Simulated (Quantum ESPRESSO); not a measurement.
Run report: MnO, band-structure run (part 3 of 3)

MnO (Fm-3m, 2 atoms in the cell); Kohn-Sham DFT of a periodic cell, LDA, GBRV 1.5 LDA, spin-polarised (Quantum ESPRESSO 7.5); cutoff 612.26 eV, 10×10×10 k-mesh, fermi-dirac of 0.05 eV, collinear spins. The structure derives from a Materials Project entry.

Geometry of the input (Å; fractional positions):
```
0.0000  2.2239  2.2239
2.2239  0.0000  2.2239
2.2239  2.2239  0.0000
Mn 0.0000  0.0000  0.0000
O  0.5000  0.5000  0.5000
```

**What the program printed, continued**
```
          k =-0.3536-0.3536 0.3536 (   754 PWs)   bands (ev):

   -63.3417 -32.6561 -32.5802 -32.5802  -5.6772   5.3796   7.9350   7.9350
    14.5624  14.5898  14.5898  16.3474  16.3474  17.2333  21.8267  25.7796
    25.7796  32.7903  35.2683  35.8837

          k = 0.1414-0.0000 0.0000 (   753 PWs)   bands (ev):

   -63.3491 -32.5777 -32.5728 -32.5728  -6.5720   8.5946   9.2969   9.2969
    13.1632  13.6286  13.6286  13.8532  14.0696  14.9038  26.7872  29.5600
    29.5600  31.1202  31.9324  35.5917

          k = 0.2121 0.0707-0.0707 (   769 PWs)   bands (ev):

   -63.3474 -32.5939 -32.5762 -32.5747  -6.3936   7.7504   8.9147   9.0016
    13.1428  13.8811  13.9234  14.3803  14.4071  15.8906  25.7042  28.4227
    28.6823  30.3358  32.7686  35.4309

          k = 0.2828 0.1414-0.1414 (   764 PWs)   bands (ev):

   -63.3450 -32.6180 -32.5797 -32.5778  -6.1182   6.7847   8.3851   8.5724
    13.3635  14.2238  14.2595  14.9973  15.2043  16.9082  23.9329  26.9532
    27.5629  31.0661  33.3503  35.4751

          k = 0.3536 0.2121-0.2121 (   766 PWs)   bands (ev):

   -63.3427 -32.6404 -32.5820 -32.5817  -5.8426   5.9778   7.9938   8.1973
    13.7756  14.5332  14.5430  15.6559  15.8097  17.6825  22.4617  25.7932
    26.5430  32.0835  34.0497  36.0041

          k =-0.2828-0.4243 0.4243 (   757 PWs)   bands (ev):

   -63.3414 -32.6524 -32.5850 -32.5822  -5.6823   5.5552   7.8248   7.9812
    14.2531  14.6051  14.6294  15.9947  16.1682  17.9978  21.7859  25.1494
    26.0048  33.1412  34.3502  35.7749

          k =-0.2121-0.3536 0.3536 (   759 PWs)   bands (ev):

   -63.3417 -32.6497 -32.5863 -32.5802  -5.7148   5.6387   7.8933   7.9680
    14.3254  14.4702  14.5669  15.7498  16.3448  17.9022  21.9160  25.1604
    26.2137  33.6120  34.2769  34.3331

          k =-0.1414-0.2828 0.2828 (   763 PWs)   bands (ev):

   -63.3434 -32.6334 -32.5850 -32.5768  -5.9236   6.2076   8.1587   8.1839
    13.9193  14.1395  14.5297  15.1922  16.1026  17.3270  22.8671  25.7569
    27.2169  32.7940  32.9085  35.0181

          k =-0.0707-0.2121 0.2121 (   762 PWs)   bands (ev):

   -63.3458 -32.6100 -32.5813 -32.5734  -6.2117   7.1108   8.5140   8.6387
    13.6169  13.7763  14.2233  14.5200  15.5348  16.2966  24.4672  26.7498
    28.8648  31.6371  32.1799  34.7602

          k = 0.0000-0.1414 0.1414 (   763 PWs)   bands (ev):

   -63.3481 -32.5889 -32.5759 -32.5711  -6.4649   8.1118   8.9404   9.0941
    13.4558  13.5151  13.8045  14.0717  14.8402  15.1222  25.9621  28.2380
    30.7629  31.0123  31.3181  34.3316

          k = 0.2828-0.0000 0.0000 (   753 PWs)   bands (ev):

   -63.3463 -32.5975 -32.5805 -32.5805  -6.2922   7.3249   8.9579   8.9579
    12.7395  14.2161  14.2398  14.2398  14.2431  16.8232  26.0178  27.2503
    28.2795  28.2795  34.9047  37.3597

          k = 0.3536 0.0707-0.0707 (   756 PWs)   bands (ev):

   -63.3443 -32.6141 -32.5848 -32.5846  -6.0924   6.7831   8.5685   8.7036
    12.7093  14.4165  14.4967  14.6198  14.7210  17.7093  24.7608  25.6416
    27.6741  28.8633  36.0937  37.1161

          k = 0.4243 0.1414-0.1414 (   759 PWs)   bands (ev):

   -63.3422 -32.6323 -32.5902 -32.5874  -5.8635   6.3131   8.0028   8.3749
    13.0284  14.6803  14.7134  15.1184  15.2892  18.4847  22.9646  24.7284
    27.0045  30.0268  36.6033  36.9150

          k =-0.2121-0.4950 0.4950 (   757 PWs)   bands (ev):

   -63.3407 -32.6435 -32.5966 -32.5874  -5.6946   6.0044   7.6112   8.1078
    13.5592  14.7055  14.7354  15.5572  15.7194  19.1538  21.8212  24.0208
    26.5428  31.1561  35.8285  36.8836

          k =-0.1414-0.4243 0.4243 (   753 PWs)   bands (ev):

   -63.3406 -32.6440 -32.6011 -32.5846  -5.6593   5.9382   7.5255   7.9814
    14.1248  14.4709  14.5748  15.3817  16.1947  19.3538  21.6042  23.6640
    26.5312  32.3501  34.0727  36.0544

          k =-0.0707-0.3536 0.3536 (   763 PWs)   bands (ev):

   -63.3417 -32.6350 -32.6005 -32.5803  -5.7743   6.1422   7.7478   8.0228
    14.1313  14.2808  14.5127  14.9595  16.3412  18.6237  22.5015  23.8041
    27.0801  32.5126  33.7945  35.1574

          k = 0.0000-0.2828 0.2828 (   766 PWs)   bands (ev):

   -63.3437 -32.6220 -32.5930 -32.5760  -5.9879   6.5618   8.1948   8.2179
    13.8698  13.9763  14.4341  14.6391  16.0888  17.4676  23.7925  24.6489
    28.0646  31.5239  33.9096  34.9580

          k = 0.4243 0.0000-0.0000 (   753 PWs)   bands (ev):

   -63.3428 -32.6210 -32.5901 -32.5901  -5.9870   6.5671   8.6814   8.6814
    12.2557  14.4018  14.6534  14.7486  14.7486  18.3866  24.0508  25.5392
    27.6026  27.6026  38.0193  38.8067

          k = 0.4950 0.0707-0.0707 (   764 PWs)   bands (ev):

   -63.3411 -32.6324 -32.5960 -32.5936  -5.8405   6.4024   8.3150   8.5096
    12.3083  14.6513  14.8764  14.8986  14.9434  18.9555  22.8182  24.7361
    27.3595  28.2812  37.9008  38.4269

          k =-0.1414-0.5657 0.5657 (   758 PWs)   bands (ev):

   -63.3399 -32.6379 -32.6055 -32.5938  -5.7073   6.3986   7.6612   8.2774
    12.7762  14.8469  14.8692  15.1860  15.1949  19.6751  21.9923  23.5835
    27.0919  29.3639  36.5053  38.2527

          k =-0.0707-0.4950 0.4950 (   749 PWs)   bands (ev):

   -63.3395 -32.6345 -32.6163 -32.5907  -5.6394   6.4999   7.1319   8.0851
    13.4393  14.6772  14.7388  15.1341  15.7628  20.6841  21.4764  22.4898
    26.9461  30.5065  34.6447  38.0946

          k =-0.0000-0.4243 0.4243 (   756 PWs)   bands (ev):

   -63.3402 -32.6313 -32.6165 -32.5855  -5.6650   6.3209   7.2597   7.9938
    14.0906  14.4363  14.5095  14.9589  16.2056  20.1329  22.0900  22.3146
    26.9638  32.0020  33.1784  36.9693

          k = 0.5657-0.0000 0.0000 (   753 PWs)   bands (ev):

   -63.3400 -32.6394 -32.5979 -32.5979  -5.7838   6.3743   8.5323   8.5323
    11.8919  14.5558  14.8547  14.9860  14.9860  19.1865  22.0496  25.2996
    27.4857  27.4857  38.3268  38.9679

          k =-0.0707-0.6364 0.6364 (   761 PWs)   bands (ev):

   -63.3392 -32.6426 -32.6035 -32.5989  -5.7158   6.4313   8.1717   8.4278
    12.0760  14.7693  14.9200  14.9957  14.9972  19.5467  21.5998  24.5568
    27.4278  28.0946  37.9996  38.3832

          k = 0.0000-0.5657 0.5657 (   746 PWs)   bands (ev):

   -63.3390 -32.6376 -32.6136 -32.5961  -5.6611   6.6193   7.4413   8.2527
    12.6848  14.8788  14.9002  15.0099  15.2256  20.2296  21.5943  23.1802
    27.2525  29.1215  36.0590  38.9602

          k =-0.7071 0.0000 0.0000 (   740 PWs)   bands (ev):

   -63.3389 -32.6461 -32.6008 -32.6008  -5.7186   6.3972   8.4891   8.4891
    11.7587  14.6155  14.8473  15.0379  15.0379  19.4124  21.3975  25.2282
    27.5285  27.5285  38.1671  39.6712

          k = 0.2828 0.1414 0.0000 (   766 PWs)   bands (ev):

   -63.3456 -32.6074 -32.5840 -32.5765  -6.2019   7.0962   8.6074   8.6970
    13.1272  14.1519  14.2783  14.3375  15.0661  16.8820  24.9763  26.1786
    28.6919  29.7739  34.0582  35.7895

          k = 0.3536 0.2121-0.0707 (   759 PWs)   bands (ev):

   -63.3433 -32.6259 -32.5907 -32.5795  -5.9535   6.4570   8.1501   8.3104
    13.3751  14.3832  14.5701  14.7730  15.7261  17.8405  23.4763  24.9469
    27.5114  30.7901  34.9657  35.6526

          k =-0.2828-0.4243 0.5657 (   759 PWs)   bands (ev):

   -63.3414 -32.6416 -32.5942 -32.5832  -5.7420   5.9796   7.7707   8.0539
    13.7879  14.5825  14.6340  15.3006  16.0892  18.6487  22.1191  24.3755
    26.5635  31.9919  34.7093  35.7056

          k =-0.2121-0.3536 0.4950 (   754 PWs)   bands (ev):

   -63.3407 -32.6476 -32.5952 -32.5849  -5.6583   5.7996   7.6357   7.9620
    14.1995  14.3327  14.7318  15.5988  16.1263  19.0063  21.6040  24.1754
    26.2048  32.7877  33.9323  36.3440

          k = 0.4243 0.1414-0.0000 (   758 PWs)   bands (ev):

   -63.3424 -32.6255 -32.5940 -32.5868  -5.9215   6.4828   8.3597   8.3731
    12.7210  14.5262  14.7088  14.7711  15.1868  18.4765  23.7841  24.4176
    27.4074  29.0948  36.8491  37.6497

          k =-0.2121-0.4950 0.6364 (   755 PWs)   bands (ev):

   -63.3407 -32.6350 -32.6017 -32.5902  -5.7521   6.3223   7.8058   8.1462
    13.0845  14.6621  14.8342  14.9509  15.6110  19.2922  22.4856  23.7054
    26.7621  30.1821  35.5620  38.3017

          k =-0.1414-0.4243 0.5657 (   751 PWs)   bands (ev):

   -63.3399 -32.6384 -32.6082 -32.5910  -5.6510   6.2901   7.3890   7.9879
    13.6241  14.4283  14.8726  15.2135  15.7990  20.1920  21.5717  23.1832
    26.3512  31.3060  34.1555  38.5931

          k =-0.0707-0.3536 0.4950 (   755 PWs)   bands (ev):

   -63.3401 -32.6357 -32.6108 -32.5881  -5.6610   6.2734   7.3852   7.9437
    14.0236  14.1969  14.7760  15.0635  16.0521  20.0898  21.7722  22.9625
    26.4787  32.3286  32.9683  37.7121

          k = 0.0000-0.2828 0.4243 (   760 PWs)   bands (ev):

   -63.3414 -32.6314 -32.6040 -32.5834  -5.7781   6.2883   7.7634   8.0320
    13.6543  14.5064  14.6048  14.8307  16.0944  18.9490  23.1094  23.1157
    27.0226  31.3967  34.2627  36.5931

          k =-0.1414-0.5657 0.7071 (   754 PWs)   bands (ev):

   -63.3399 -32.6377 -32.6021 -32.5970  -5.7414   6.4172   8.1624   8.2094
    12.4173  14.7002  14.8957  14.9767  15.1691  19.4759  22.0833  24.2166
    26.9445  28.8912  36.8608  38.8617

          k =-0.0707-0.4950 0.6364 (   752 PWs)   bands (ev):

   -63.3392 -32.6361 -32.6116 -32.5977  -5.6615   6.5971   7.5237   8.0493
    12.9159  14.6576  14.9181  14.9921  15.3996  20.2938  21.7703  23.2139
    26.4334  29.9661  35.3014  39.1245

          k = 0.0000-0.4243 0.5657 (   750 PWs)   bands (ev):

   -63.3393 -32.6266 -32.6241 -32.5939  -5.6306   6.8137   6.9526   7.9536
    13.5673  14.3686  14.9184  14.9793  15.7248  21.2334  21.7404  21.9926
    26.3257  31.1434  33.7533  39.1623

          k =-0.7071 0.1414 0.0000 (   754 PWs)   bands (ev):

   -63.3389 -32.6418 -32.6052 -32.6013  -5.6856   6.5097   8.1003   8.1326
    12.3071  14.7659  14.8784  15.0384  15.0859  19.8523  21.5019  24.1806
    26.8196  28.8834  36.9079  38.6314

          k =-0.1414-0.4243 0.7071 (   750 PWs)   bands (ev):

   -63.3396 -32.6325 -32.6130 -32.5950  -5.6618   6.5294   7.5010   7.8405
    13.4531  14.3827  14.8912  14.9514  15.7188  20.3696  22.0904  22.8770
    26.0011  31.2158  33.8728  39.7110

          k =-0.0707-0.3536 0.6364 (   746 PWs)   bands (ev):

   -63.3392 -32.6288 -32.6193 -32.5977  -5.6273   6.7746   7.1822   7.7534
    13.9147  13.9551  14.9322  14.9933  15.6707  21.2849  21.6333  22.5498
    25.5450  32.2831  32.6760  39.9234

          k =-0.7071 0.2828 0.0000 (   752 PWs)   bands (ev):

   -63.3389 -32.6305 -32.6165 -32.6019  -5.6313   6.8516   7.4153   7.6336
    13.3793  14.3304  14.8160  15.0392  15.5175  20.9569  21.9292  22.8396
    25.3701  31.1926  33.8602  39.6776

     the Fermi energy is    12.8742 ev

!    total energy              =    -243.47408251 Ry
     estimated scf accuracy    <          2.0E-10 Ry
     smearing contrib. (-TS)   =      -0.00079821 Ry
     internal energy E=F+TS    =    -243.47328430 Ry

     The total energy is F=E-TS. E is the sum of the following terms:
     one-electron contribution =    -109.75766536 Ry
     hartree contribution      =      65.54521504 Ry
     xc contribution           =     -33.55285392 Ry
     ewald contribution        =    -165.70798005 Ry

     total magnetization       =     4.60 Bohr mag/cell
     absolute magnetization    =     4.60 Bohr mag/cell

     convergence has been achieved in  12 iterations

     negative rho (up, down):  0.000E+00 1.986E-04

     Forces acting on atoms (cartesian axes, Ry/au):

     atom    1 type  1   force =    -0.00000000    0.00000000   -0.00000000
     atom    2 type  2   force =     0.00000000   -0.00000000    0.00000000

     Total force =     0.000000     Total SCF correction =     0.000000

     Computing stress (Cartesian axis) and pressure

     negative rho (up, down):  0.000E+00 1.986E-04
          total   stress  (Ry/bohr**3)                   (kbar)     P=     -166.36
  -0.00113091  -0.00000000  -0.00000000         -166.36       -0.00       -0.00
  -0.00000000  -0.00113091  -0.00000000           -0.00     -166.36       -0.00
  -0.00000000  -0.00000000  -0.00113091           -0.00       -0.00     -166.36

=------------------------------------------------------------------------------=
   JOB DONE.
=------------------------------------------------------------------------------=
```

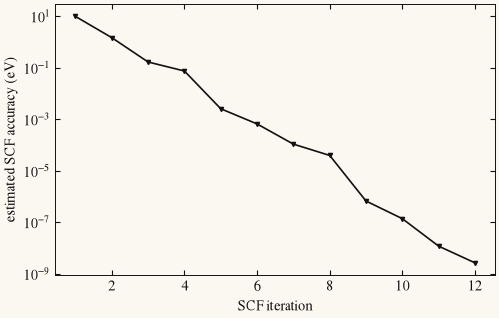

*Convergence of the self-consistent field: estimated SCF accuracy against the iteration.*

The field takes 12 iterations in all.

**Summary**

| quantity | value |
| --- | --- |
| outcome | converged |
| space group (tolerance 0.01 Å) | Fm-3m (225) |
| electrons treated | 21 |
| free energy | −3312.6337 eV |
| Fermi energy | 12.874 eV |
| gap on the k-point mesh | none (metallic) |
| net moment of the cell | 4.60 μB |
| integrated absolute moment | 4.60 μB |
| pressure | −16.64 GPa |
| largest force (length of the vector) | under 0.001 eV/Å |
| hardware | 2 threads of Arm Neoverse V2, 24 GiB of memory available, shared host |
| wall time | 19 s (CPU time 38 s) |
| peak memory | 0.18 GiB |

**Notes**

Notes on the run: negative rho. The cell is under a tension of 16.6 GPa at this level, so it is not at its volume of zero pressure.
